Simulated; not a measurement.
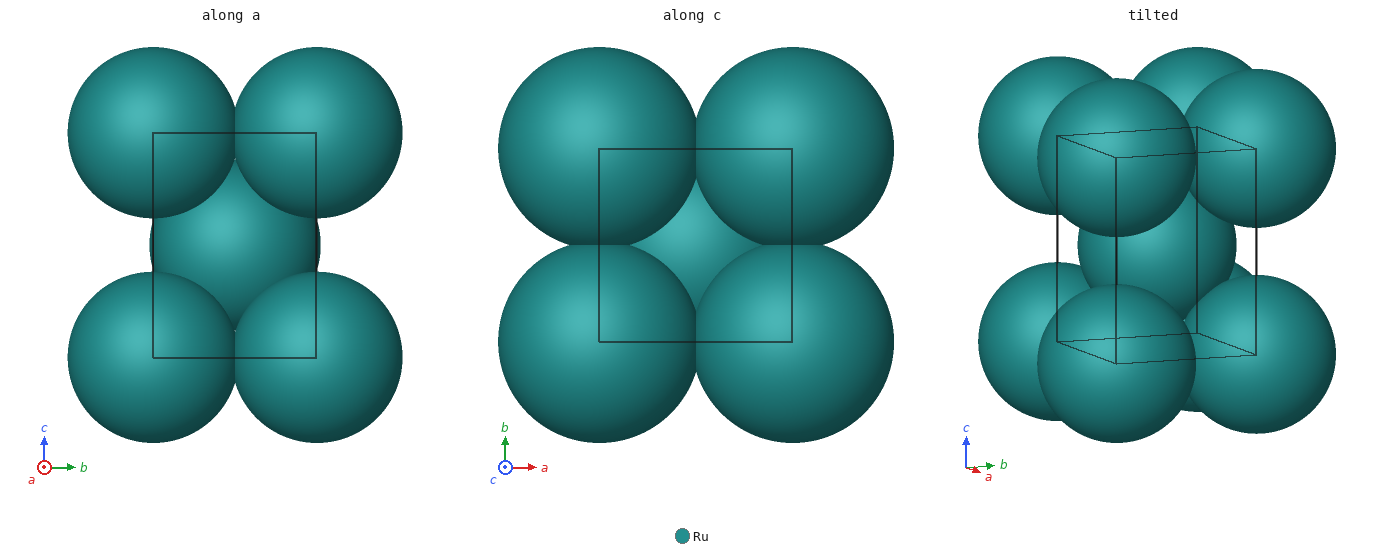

The image is a space-filling drawing of a crystal, viewed along the a axis, along the c axis and slightly off an axis. The wireframe shows the conventional unit cell. Cell: a = 2.789 Å, b = 2.789 Å, c = 3.830 Å, α = 90.00°, β = 90.00°, γ = 90.00°.

The element is ruthenium. It is body-centred tetragonal, space group I4/mmm (No. 139). The cell holds two atoms. Around each Ru lie twelve Ru in a cuboctahedral arrangement at about 2.7 Å.

The structure was taken from a structure as deposited in the Crystallography Open Database. The cell was then strained or its atoms displaced on purpose. It was run through an electronic-structure code as a DFT input.

At this level of theory the cell isn't at rest (stretched, at -33 GPa), so its distances can differ from those at equilibrium, the more so the softer the solid.

Run time: the LDA single point behind this took 4.3 s (wall time) on one thread (processor not recorded). The command was `dft run input.yaml --threads 1 --pin off --max-ram 1228MiB --backend cpu --events-out ev --progress --plain --runs-dir out`. The program was a development build.
